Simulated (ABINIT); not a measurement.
## Run report: ZnAg, geometry relaxation (part 1 of 2)

- system: ZnAg (Pm-3m, 2 atoms in the cell)
- method: Kohn-Sham DFT of a periodic cell, PBE with D3, JTH PAW PBE v2.0, no spin polarisation (ABINIT 10.8.3)

The structure derives from an entry of the Crystallography Open Database.

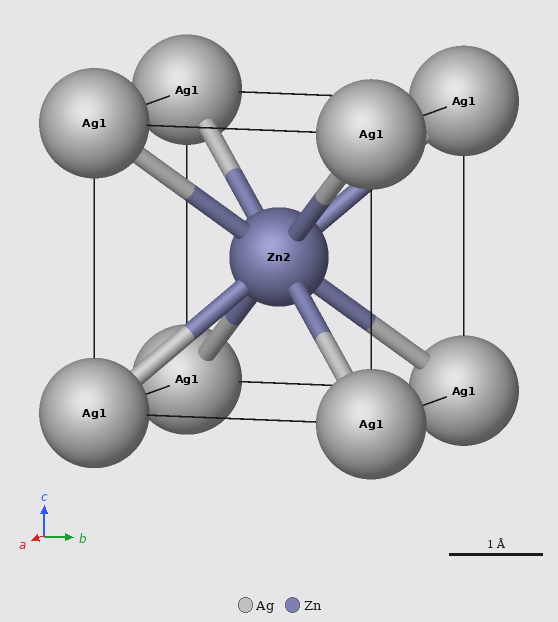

**Figure 1.** The structure as given in the input (ball-and-stick view of the cell of the calculation, seen slightly off an axis; atoms are numbered from 1 in the order of the input).

Summary

- outcome: converged
- space group (tolerance 0.01 Å): Pm-3m (221)
- electrons treated: 23
- free energy: −2791.1060 eV
- Fermi energy: 7.382 eV
- gap on the k-point mesh: none (metallic)
- pressure: 0.00 GPa
- final volume: 31.68 Å³
- largest force (length of the vector) at the end: under 0.001 eV/Å
- final cell: a = 3.164 Å, b = 3.164 Å, c = 3.164 Å, α = 90.00°, β = 90.00°, γ = 90.00°
- hardware: 1 thread of Arm Neoverse V1, 24 GiB of memory available, shared host
- wall time: 94 s
- peak memory: 0.12 GiB

Input file
```
# Pseudopotentials
pp_dirpath "./"
pseudos "Ag.GGA_PBE-JTH.xml, Zn.GGA_PBE-JTH.xml"

# Structure
acell 5.9639756493 5.9639756493 5.9639756493
rprim
     1.0000000000     0.0000000000     0.0000000000
     0.0000000000     1.0000000000     0.0000000000
     0.0000000000     0.0000000000     1.0000000000
ntypat 2
znucl 47 30
natom 2
typat 1 2
chkprim 0
chksymtnons 0
tolsym 1.0e-6
xred
            0.0            0.0            0.0
            1/2            1/2            1/2

# Plane-wave basis
ecut 22.0
pawecutdg 44.0
pawxcdev 0
pawovlp -1
ecutsm 0.5

# k points
kptopt 1
ngkpt 6 6 6
nshiftk 1
shiftk 0.0 0.0 0.0

# Exchange and correlation
ixc 11
vdw_xc 6

# Bands and occupations
nband 16
occopt 3
tsmear 0.00183747

# SCF cycle
nstep 80
tolvrs 1.0e-10

# Output
iomode 3
prteig 0
prtebands 0
prtwf 0
prtden 0

# Relaxation
ionmov 2
optcell 2
ntime 50
tolmxf 2.0e-5
dilatmx 1.08
```

Launch command:
```bash
abinit run.abi > log 2>&1
```

The program's output
```
.Version 10.8.3 of ABINIT
 Symmetries : space group Pm -3 m (#221); Bravais cP (primitive cubic)
================================================================================
 Values of the parameters that define the memory need of the present run
     intxc =       0    ionmov =       2      iscf =      17    lmnmax =      18
     lnmax =       6     mgfft =      30  mpssoang =       3    mqgrid =    3001
     natom =       2  nloc_mem =       2    nspden =       1   nspinor =       1
    nsppol =       1      nsym =      48    n1xccc =       1    ntypat =       2
    occopt =       3   xclevel =       2
       mpw =        1326          nfft =       27000          nkpt =          20
 PAW method is used; the additional fine FFT grid is defined by:
   mgfftf=        40    nfftf =     64000
================================================================================
================================================================================

--------------------------------------------------------------------------------
------------- Echo of variables that govern the present computation ------------
--------------------------------------------------------------------------------
 -outvars: echo values of preprocessed input variables --------
            acell      5.9639756493E+00  5.9639756493E+00  5.9639756493E+00 Bohr
              amu      1.07868200E+02  6.53900000E+01
          chkprim           0
      chksymtnons           0
          dilatmx      1.08000000E+00
             ecut      2.20000000E+01 Hartree
           ecutsm      5.00000000E-01 Hartree
           ionmov           2
              ixc          11
         kptrlatt        6    0    0      0    6    0      0    0    6
          kptrlen      3.57838539E+01
            natom           2
            nband          16
            ngfft          30      30      30
          ngfftdg          40      40      40
             nkpt          20
            nstep          80
             nsym          48
            ntime          50
           ntypat           2
           occopt           3
          optcell           2
        pawecutdg      4.40000000E+01 Hartree
          pawovlp     -1.0000000000E+00
         pawxcdev           0
           prtden           0
        prtebands           0
           prteig           0
            prtwf           0
          spgroup         221
           tolmxf      2.00000000E-05
           tolsym      1.00000000E-06
           tolvrs      1.00000000E-10
           tsmear      1.83747000E-03 Hartree
            typat      1  2
           useylm           1
           vdw_xc           6
           xangst      0.0000000000E+00  0.0000000000E+00  0.0000000000E+00
                       1.5779999989E+00  1.5779999989E+00  1.5779999989E+00
            xcart      0.0000000000E+00  0.0000000000E+00  0.0000000000E+00
                       2.9819878247E+00  2.9819878247E+00  2.9819878247E+00
             xred      0.0000000000E+00  0.0000000000E+00  0.0000000000E+00
                       5.0000000000E-01  5.0000000000E-01  5.0000000000E-01
            znucl       47.00000   30.00000

================================================================================

 chkinp: Checking input parameters for consistency.

================================================================================
== DATASET  1 ==================================================================

--- !DatasetInfo
iteration_state: {dtset: 1, }
dimensions: {natom: 2, nkpt: 20, mband: 16, nsppol: 1, nspinor: 1, nspden: 1, mpw: 1326, }
cutoff_energies: {ecut:  22.0, pawecutdg:  44.0, }
electrons: {nelect:   2.30000000E+01, charge:   0.00000000E+00, occopt:   3.00000000E+00, tsmear:   1.83747000E-03, }
meta: {optdriver: 0, ionmov: 2, optcell: 2, iscf: 17, paral_kgb: 0, }
...

 Exchange-correlation functional for the present dataset will be:
  GGA: Perdew-Burke-Ernzerhof functional - ixc=11
  J.P.Perdew, K.Burke, M.Ernzerhof, PRL 77, 3865 (1996)

 Real(R)+Recip(G) space primitive vectors, cartesian coordinates (Bohr,Bohr^-1):
 R(1)=  5.9639756  0.0000000  0.0000000  G(1)=  0.1676734  0.0000000  0.0000000
 R(2)=  0.0000000  5.9639756  0.0000000  G(2)=  0.0000000  0.1676734  0.0000000
 R(3)=  0.0000000  0.0000000  5.9639756  G(3)=  0.0000000  0.0000000  0.1676734
 Unit cell volume ucvol=  2.1213268E+02 bohr^3
 Angles (23,13,12)=  9.00000000E+01  9.00000000E+01  9.00000000E+01 degrees

 Coarse grid specifications (used for wave-functions):

 getcut: wavevector=  0.0000  0.0000  0.0000  ngfft=  30  30  30
         ecut(hartree)=     25.661   => boxcut(ratio)=   2.20590

 getcut : COMMENT -
  Note that boxcut > 2.2 ; recall that boxcut=Gcut(box)/Gcut(sphere) = 2
  is sufficient for exact treatment of convolution.
  Such a large boxcut is a waste : you could raise ecut
  e.g. ecut=   31.216237 Hartrees makes boxcut=2

 Fine grid specifications (used for densities):

 getcut: wavevector=  0.0000  0.0000  0.0000  ngfft=  40  40  40
         ecut(hartree)=     51.322   => boxcut(ratio)=   2.07974

--- Pseudopotential description ------------------------------------------------
- pspini: atom type   1  psp file is ./Ag.GGA_PBE-JTH.xml
 Pseudopotential format is: paw10
 basis_size (lnmax)=  6 (lmn_size= 18), orbitals=   0   0   1   1   2   2
 Spheres core radius: rc_sph= 2.51516130
 Shapefunction is BESSEL type: shapef(r,l)=aa(1,l)*jl(q(1,l)*r)+aa(2,l)*jl(q(2,l)*r)
 Radius for shape functions =  2.20290272
 Compensation charge density is not taken into account in XC energy/potential

- pspini: atom type   2  psp file is ./Zn.GGA_PBE-JTH.xml
 Pseudopotential format is: paw10
 basis_size (lnmax)=  6 (lmn_size= 18), orbitals=   0   0   1   1   2   2
 Spheres core radius: rc_sph= 2.30769763
 Shapefunction is SIN type: shapef(r)=[sin(pi*r/rshp)/(pi*r/rshp)]**2
 Radius for shape functions =  1.80965103
 Compensation charge density is not taken into account in XC energy/potential

   1.11974529E+03                                ecore*ucvol(ha*bohr**3)
--------------------------------------------------------------------------------

================================================================================

=== [ionmov= 2] Broyden-Fletcher-Goldfarb-Shanno method (forces)
================================================================================

--- Iteration: ( 1/50) Internal Cycle: (1/1)
--------------------------------------------------------------------------------

---SELF-CONSISTENT-FIELD CONVERGENCE--------------------------------------------

--- !BeginCycle
iteration_state: {dtset: 1, itime: 1, icycle: 1, }
solver: {iscf: 17, nstep: 80, nline: 4, wfoptalg: 10, }
tolerances: {tolvrs: 1.00E-10, }
...

     iter   Etot(hartree)      deltaE(h)  residm     nres2
 ETOT  1  -102.18933176235    -1.022E+02 3.920E+00 1.073E+01
 ETOT  2  -102.60604861736    -4.167E-01 4.919E-01 8.974E+00
 ETOT  3  -102.56665525052     3.939E-02 2.992E-01 7.405E-01
 ETOT  4  -102.57106506734    -4.410E-03 1.982E-02 1.733E-01
 ETOT  5  -102.57113509012    -7.002E-05 1.978E-02 7.302E-02
 ETOT  6  -102.57108061729     5.447E-05 8.710E-03 1.552E-02
 ETOT  7  -102.57113499965    -5.438E-05 1.794E-02 9.233E-03
 ETOT  8  -102.57124083967    -1.058E-04 2.643E-03 1.437E-02
 ETOT  9  -102.57125077744    -9.938E-06 1.631E-03 7.108E-03
 ETOT 10  -102.57126220964    -1.143E-05 9.096E-04 8.632E-03
 ETOT 11  -102.57123544327     2.677E-05 1.789E-03 3.434E-03
 ETOT 12  -102.57123585469    -4.114E-07 7.020E-04 1.175E-04
 ETOT 13  -102.57125750379    -2.165E-05 3.456E-03 7.943E-03
 ETOT 14  -102.57124513008     1.237E-05 2.042E-03 2.535E-03
 ETOT 15  -102.57123735125     7.779E-06 1.038E-03 2.788E-05
 ETOT 16  -102.57123830376    -9.525E-07 4.017E-04 1.130E-04
 ETOT 17  -102.57123801017     2.936E-07 1.502E-04 3.132E-05
 ETOT 18  -102.57123810655    -9.639E-08 6.733E-05 6.270E-05
 ETOT 19  -102.57123816097    -5.442E-08 3.848E-05 9.436E-05
 ETOT 20  -102.57123775663     4.043E-07 3.417E-05 2.071E-05
 ETOT 21  -102.57123793860    -1.820E-07 2.599E-05 8.058E-06
 ETOT 22  -102.57123791354     2.506E-08 9.666E-06 1.348E-05
 ETOT 23  -102.57123796692    -5.338E-08 2.016E-05 3.365E-06
 ETOT 24  -102.57123797538    -8.465E-09 3.301E-06 1.992E-06
 ETOT 25  -102.57123797277     2.615E-09 2.531E-05 4.141E-07
 ETOT 26  -102.57123797371    -9.474E-10 2.083E-06 2.789E-07
 ETOT 27  -102.57123797419    -4.742E-10 2.150E-05 4.282E-07
 ETOT 28  -102.57123797339     7.992E-10 1.963E-06 2.223E-08
 ETOT 29  -102.57123797341    -2.549E-11 1.604E-05 7.890E-10
 ETOT 30  -102.57123797342    -8.953E-12 1.724E-06 5.108E-10
 ETOT 31  -102.57123797343    -2.785E-12 1.228E-05 8.820E-11

 At SCF step   31       nres2   =  8.82E-11 < tolvrs=  1.00E-10 =>converged.

 Cartesian components of stress tensor (hartree/bohr^3)
  sigma(1 1)= -2.08622802E-05  sigma(3 2)=  0.00000000E+00
  sigma(2 2)= -2.08622802E-05  sigma(3 1)=  0.00000000E+00
  sigma(3 3)= -2.08622802E-05  sigma(2 1)=  0.00000000E+00

--- !ResultsGS
iteration_state: {dtset: 1, itime: 1, icycle: 1, }
comment   : Summary of ground state results
lattice_vectors:
- [  5.9639756,   0.0000000,   0.0000000, ]
- [  0.0000000,   5.9639756,   0.0000000, ]
- [  0.0000000,   0.0000000,   5.9639756, ]
lattice_lengths: [   5.96398,    5.96398,    5.96398, ]
lattice_angles: [ 90.000,  90.000,  90.000, ] # degrees, (23, 13, 12)
lattice_volume:   2.1213268E+02
convergence: {deltae: -2.785E-12, res2:  8.820E-11, residm:  1.228E-05, diffor: null, }
etotal    :  -1.02571238E+02
entropy   :   0.00000000E+00
fermie    :   2.74646789E-01
cartesian_stress_tensor: # hartree/bohr^3
- [ -2.08622802E-05,   0.00000000E+00,   0.00000000E+00, ]
- [  0.00000000E+00,  -2.08622802E-05,   0.00000000E+00, ]
- [  0.00000000E+00,   0.00000000E+00,  -2.08622802E-05, ]
pressure_GPa:   6.1379E-01
xred      :
- [  0.0000E+00,   0.0000E+00,   0.0000E+00, Ag]
- [  5.0000E-01,   5.0000E-01,   5.0000E-01, Zn]
cartesian_forces: # hartree/bohr
- [ -0.00000000E+00,  -0.00000000E+00,  -0.00000000E+00, ]
- [ -0.00000000E+00,  -0.00000000E+00,  -0.00000000E+00, ]
force_length_stats: {min:   0.00000000E+00, max:   0.00000000E+00, mean:   0.00000000E+00, }
...

 Integrated electronic density in atomic spheres:
 ------------------------------------------------
 Atom  Sphere_radius  Integrated_density
    1        2.51516          9.84314572
    2        2.30770         10.72272879

---OUTPUT-----------------------------------------------------------------------

 Cartesian coordinates (xcart) [bohr]
  0.00000000000000E+00  0.00000000000000E+00  0.00000000000000E+00
  2.98198782465000E+00  2.98198782465000E+00  2.98198782465000E+00
 Reduced coordinates (xred)
  0.00000000000000E+00  0.00000000000000E+00  0.00000000000000E+00
  5.00000000000000E-01  5.00000000000000E-01  5.00000000000000E-01
 Cartesian forces (fcart) [Ha/bohr]; max,rms= 0.00000E+00 0.00000E+00 (free atoms)
 -0.00000000000000E+00 -0.00000000000000E+00 -0.00000000000000E+00
 -0.00000000000000E+00 -0.00000000000000E+00 -0.00000000000000E+00
 Gradient of E wrt nuclear positions in reduced coordinates (gred)
  0.00000000000000E+00  0.00000000000000E+00  0.00000000000000E+00
  0.00000000000000E+00  0.00000000000000E+00  0.00000000000000E+00
 Scale of Primitive Cell (acell) [bohr]
  5.96397564930000E+00  5.96397564930000E+00  5.96397564930000E+00
 Real space primitive translations (rprimd) [bohr]
  5.96397564930000E+00  0.00000000000000E+00  0.00000000000000E+00
  0.00000000000000E+00  5.96397564930000E+00  0.00000000000000E+00
  0.00000000000000E+00  0.00000000000000E+00  5.96397564930000E+00
 Unitary Cell Volume (ucvol) [Bohr^3]=  2.12132682942841E+02
 Angles (23,13,12)= [degrees]
  9.00000000000000E+01  9.00000000000000E+01  9.00000000000000E+01
 Lengths [Bohr]
  5.96397564930000E+00  5.96397564930000E+00  5.96397564930000E+00
 Stress tensor in cartesian coordinates (strten) [Ha/bohr^3]
 -2.08622801982777E-05  0.00000000000000E+00  0.00000000000000E+00
  0.00000000000000E+00 -2.08622801982847E-05  0.00000000000000E+00
  0.00000000000000E+00  0.00000000000000E+00 -2.08622801982812E-05
 Total energy (etotal) [Ha]= -1.02571237973427E+02

--- Iteration: ( 2/50) Internal Cycle: (1/1)
--------------------------------------------------------------------------------

---SELF-CONSISTENT-FIELD CONVERGENCE--------------------------------------------

--- !BeginCycle
iteration_state: {dtset: 1, itime: 2, icycle: 1, }
solver: {iscf: 17, nstep: 80, nline: 4, wfoptalg: 10, }
tolerances: {tolvrs: 1.00E-10, }
...
```
